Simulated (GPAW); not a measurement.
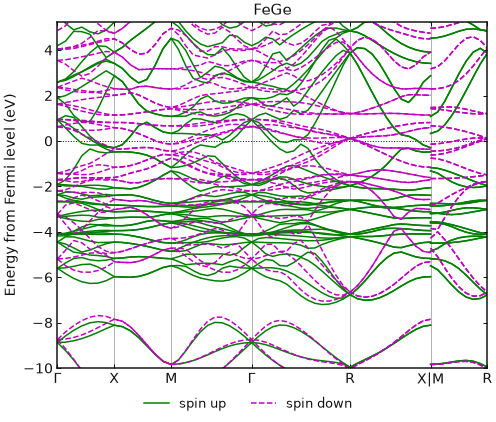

Describe the figure.

Band structure of FeGe, space group P2_13 (No. 198), 8 atoms in the cell (cubic a = 4.689 Å). Level of theory: PBEsol, Fe d U = 2 eV, PAW data sets generated in the run's folder for this functional, collinear spin, ferromagnetic start, no spin-orbit coupling, 5×5×5 k mesh, 600 eV cutoff, Fermi-Dirac smearing of 0.05 eV; code GPAW 26.7.0. Energies are counted from the Fermi level.

A metal: bands cross the Fermi level along this path. At Γ the nearest levels lie 1.43 eV below and 0.63 eV above the Fermi level.

The run ends ferromagnetic, with 8.25 μB a cell. The magnetic state is the one that this start led to; another may lie lower. The cell is at 4 GPa in this functional. Bands are joined in order of energy, so crossings between the computed points show as kinks or gaps.

Run time: the PBEsol+U band structure behind this (8 atoms in its input) took 9.1 min of wall time on one thread of Intel Xeon Platinum 8488C (Sapphire Rapids). The host was shared with other jobs, which can slow a run.
